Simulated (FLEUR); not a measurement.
## A series of single points on ScF3

System: ScF3 (Pm-3m, 4 atoms in the cell).
Method: Kohn-Sham DFT of a periodic cell, PBEsol, all-electron, no spin polarisation (FLEUR MaX-R8.1 (later development tree)).

The 7 runs differ only in the geometry, by an even scaling of the cell at fixed fractional positions. The structure derives from an entry of the Crystallography Open Database.

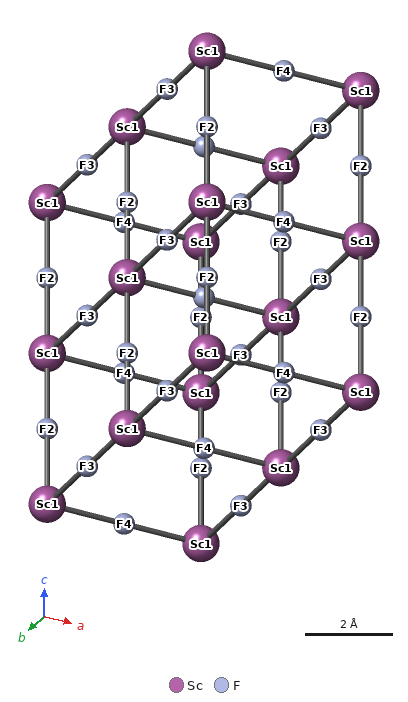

Figure 1. The structure of run 4 (ball-and-stick view of the cell of the calculation, repeated 1 × 2 × 2, seen at an oblique angle; atoms are numbered from 1 in the order of the input). An atom can appear more than once, as a periodic image.

**Input of run 4**
```
<?xml version="1.0" encoding="UTF-8" standalone="no"?>
<fleurInput fleurInputVersion="0.39">
   <comment>
      ScF3                                                                                                
   </comment>
   <calculationSetup>
      <cutoffs Kmax="5.08" Gmax="15.7" GmaxXC="15.7" numbands="0"/>
      <scfLoop itmax="60" minDistance="0.00001" maxIterBroyd="15" imix="Anderson" alpha="0.05" precondParam="0.0" spinf="2.0" sdNocoIR="T"/>
      <coreElectrons ctail="T" frcor="F" kcrel="0" coretail_lmax="0"/>
      <xcFunctional name="PBEs" relativisticCorrections="F"/>
      <magnetism jspins="1"/>
      <soc l_soc="F" theta="0.0" phi="0.0" spav="F"/>
      <expertModes spex="0" secvar="F"/>
      <geometryOptimization l_f="T" forcealpha="1.0" forcemix="BFGS" epsdisp="0.0005" epsforce="0.0002"/>
      <ldaU l_linMix="F" mixParam="0.05" spinf="1.0"/>
   </calculationSetup>
   <cell>
      <bzIntegration valenceElectrons="32.0" mode="hist" fermiSmearingEnergy="0.00183747">
         <kPointListSelection listName="default-1"/>
         <!-- k-points included here -->
         <xi:include xmlns:xi="http://www.w3.org/2001/XInclude" href="kpts.xml"> </xi:include>
      </bzIntegration>
      <!-- symmetry operations included here -->
      <xi:include xmlns:xi="http://www.w3.org/2001/XInclude" href="sym.xml"> </xi:include>
      <bulkLattice scale="1.0">
         <bravaisMatrix>
            <row-1>    7.5824315886512705     0.0000000000000000     0.0000000000000000</row-1>
            <row-2>    0.0000000000000000     7.5824315886512705     0.0000000000000000</row-2>
            <row-3>    0.0000000000000000     0.0000000000000000     7.5824315886512705</row-3>
         </bravaisMatrix>
      </bulkLattice>
   </cell>
   <atomSpecies>
      <species name="Scandium (Sc)" element="Sc" atomicNumber="21">
         <mtSphere radius="1.93" gridPoints="659" logIncrement="0.018"/>
         <atomicCutoffs lmax="8" lnonsphr="8"/>
         <electronConfig flipSpins="F">
            <coreConfig>(1s1/2) (2s1/2) (2p1/2) (2p3/2)</coreConfig>
            <valenceConfig>(3s1/2) (3p1/2) (3p3/2) (4s1/2) (3d3/2) (3d5/2)</valenceConfig>
            <stateOccupation state="(3d3/2)" spinUp="0.200000" spinDown="0.200000"/>
            <stateOccupation state="(3d5/2)" spinUp="0.300000" spinDown="0.300000"/>
         </electronConfig>
         <energyParameters s="4" p="4" d="3" f="4"/>
         <lo type="SCLO" l="0" n="3" eDeriv="0"/>
         <lo type="SCLO" l="1" n="3" eDeriv="0"/>
         <lo type="SCLO" l="1" n="3" eDeriv="1"/>
         <lo type="SCLO" l="2" n="3" eDeriv="2"/>
         <lo type="SCLO" l="3" n="4" eDeriv="2"/>
      </species>
      <species name="Fluorine (F)" element="F" atomicNumber="9">
         <mtSphere radius="1.48" gridPoints="503" logIncrement="0.021"/>
         <atomicCutoffs lmax="8" lnonsphr="8"/>
         <electronConfig flipSpins="F">
            <coreConfig>(1s1/2)</coreConfig>
            <valenceConfig>(2s1/2) (2p1/2) (2p3/2)</valenceConfig>
            <stateOccupation state="(2p1/2)" spinUp="0.833333" spinDown="0.833333"/>
            <stateOccupation state="(2p3/2)" spinUp="1.666667" spinDown="1.666667"/>
         </electronConfig>
         <energyParameters s="2" p="2" d="3" f="4"/>
         <lo type="SCLO" l="0" n="2" eDeriv="2"/>
         <lo type="SCLO" l="1" n="2" eDeriv="2"/>
         <lo type="SCLO" l="2" n="3" eDeriv="2"/>
      </species>
   </atomSpecies>
   <atomGroups>
      <atomGroup species="Scandium (Sc)">
         <relPos label="                   1">.0000000000 .0000000000 .0000000000</relPos>
         <force calculate="T" relaxXYZ="TTT"/>
      </atomGroup>
      <atomGroup species="Fluorine (F)">
         <relPos label="                   2">.0000000000 .0000000000 1.000/2.000</relPos>
         <relPos label="                   3">.0000000000 1.000/2.000 .0000000000</relPos>
         <relPos label="                   4">1.000/2.000 .0000000000 .0000000000</relPos>
         <force calculate="T" relaxXYZ="TTT"/>
      </atomGroup>
   </atomGroups>
   <output dos="F" band="F" slice="F">
      <checks vchk="F" cdinf="F"/>
      <bandDOS minEnergy="-.5*Htr" maxEnergy="0.5*Htr" sigma="0.015" storeEVData="T"/>
      <vacuumDOS vacdos="F" integ="F" star="F" nstars="0" locx1="0.0" locy1="0.0" locx2="0.0" locy2="0.0" nstm="0" tworkf="0.0"/>
      <unfoldingBand unfoldBand="F" supercellX="1" supercellY="1" supercellZ="1"/>
      <plotting iplot="0" polar="F">
         <plot TwoD="T" vec1="  1.0  0.0  0.0" vec2="  0.0  1.0  0.0" vec3="  0.0  0.0  1.0" zero="  0.0  0.0  0.0" file="plot"/>
      </plotting>
      <chargeDensitySlicing numkpt="0" minEigenval="0.0" maxEigenval="0.0" nnne="0" pallst="F"/>
      <specialOutput eonly="F"/>
      <moessbauerParams electricFieldGradient="T" isomerShift="T" coreHyperfine="T" valenceHyperfine="T"/>
      <magneticCircularDichroism mcd="F" energyLo="-10.0" energyUp="0.0"/>
   </output>
  <!-- We include the file relax.xml here to enable relaxations (see documentation) -->
  <xi:include xmlns:xi="http://www.w3.org/2001/XInclude" href="relax.xml"> <xi:fallback/> </xi:include>
</fleurInput>
```

Command:
```bash
inpgen -f crystal.txt -profile fastHighL; mpirun -n 4 fleur_MPI -pe_per_kpt 1
```

Run 6 has the same physical settings and fractional positions; its lattice vectors (Å) are:
```
   4.065251    0.000000    0.000000
   0.000000    4.065251    0.000000
   0.000000    0.000000    4.065251
```

**Results, with one run withheld**

| run | volume per atom (Å³) | free energy per atom, from the lowest run given (meV) | gap on the mesh (eV) |
| --- | --- | --- | --- |
| 1 | 15.181 | 23.29 | 6.63 |
| 2 | 15.504 | 10.72 | 6.52 |
| 3 | 15.827 | 3.13 | 6.42 |
| 4 | 16.150 | 0.00 | 6.32 |
| 5 | 16.473 | 0.64 | 6.21 |
| 6 | 16.796 | ? | ? |
| 7 | 17.119 | 12.59 | 6.01 |

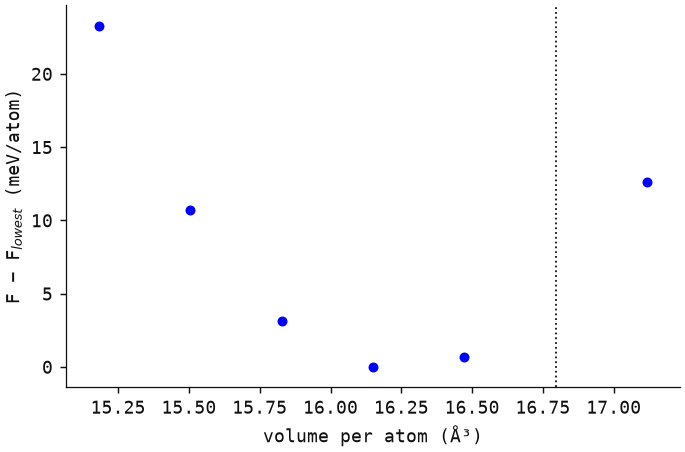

Figure 2. Free energy per atom of the runs given; the dotted line marks run 6.

What should run 6 give?

A cubic polynomial in V^(−2/3) (the Birch–Murnaghan form), fitted to the 6 runs given, misses them by at most 0.07 meV per atom. With x = V^(−2/3) − 0.15735 Å⁻², it reads F = 0.70704 + 1306.9 x + 4.5195e+05 x² + 4.2993e+05 x³ (meV per atom). At run 6 it gives 5.03 meV per atom, and the run itself gives 4.91. The fit has its minimum at 16.245 Å³ per atom, where V d²F/dV² gives 95.9 GPa: the bulk modulus at this level, since symmetry fixes the shape and the positions. The gap on the mesh goes, without turning, from 6.63 eV in run 1 to 6.01 eV in run 7; run 6 has 6.11 eV. These are gaps of this functional on this mesh, which can miss the band edges; they aren't the measured gap.

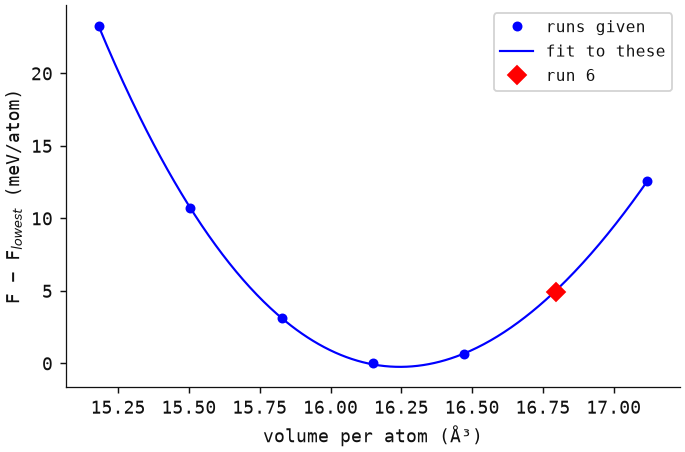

Figure 3. The fit and the withheld run.

**Output (run 6)**
```
Welcome to FLEUR        (www.flapw.de)
      MaX-Release 8.1          (www.max-centre.eu)

 ========== k-point set info ==========
 Selected k-point list: default-1
 k-point list type: mesh
 7 x 7 x 7
 Number of k points: 20

 ------------Calculation Setup---------------------------
 Number of MPI-tasks      :            4
 Number of PE/node        :            4
 Number of OMP-threads    :            1
 Using exactly            1  PE per kpt
 k-points in parallel     :            4
 pe's per k-point         :            1
 No of k-point loops      :            5
 Using exactly            1  PE per kpt
 Using exactly            1  PE per kpt
 Using exactly            1  PE per kpt
 Eigenvalue solver        :       lapack
 Number of basis functions:         1161
 Approximate size of matrices (H+S) per k-point:         0.020 GB
 --------------------------------------------------------

 Iteration:     1   Distance:      17.45029563 me/bohr^3

 Iteration:     2   Distance:      14.83644786 me/bohr^3

 Iteration:     3   Distance:       4.85649317 me/bohr^3

 Iteration:     4   Distance:       6.26380615 me/bohr^3

 Iteration:     5   Distance:       1.32149392 me/bohr^3

 Iteration:     6   Distance:       1.63235703 me/bohr^3

 Iteration:     7   Distance:       0.25097128 me/bohr^3

 Iteration:     8   Distance:       0.06768071 me/bohr^3

 Iteration:     9   Distance:       0.03116832 me/bohr^3

 Iteration:    10   Distance:       0.00455413 me/bohr^3

 Iteration:    11   Distance:       0.00656060 me/bohr^3

 Iteration:    12   Distance:       0.00023500 me/bohr^3

 Iteration:    13   Distance:       0.00024778 me/bohr^3

 Iteration:    14   Distance:       0.00001221 me/bohr^3

 Iteration:    15   Distance:       0.00001646 me/bohr^3

 Iteration:    16   Distance:       0.00001374 me/bohr^3

 Iteration:    17   Distance:       0.00000309 me/bohr^3

 ********************************************************************
 Run finished successfully
 Stop message:
   all done
 ********************************************************************
```

Wall time of the runs with 4 atoms in the input: PBEsol equation of state (6 runs), 18 to 23 s each; PBEsol single point, 23 s. They ran on 4 MPI ranks of AMD EPYC 9R45 (Zen 5). Each time covers all that its run computed. The hosts were shared, so the times are rough.
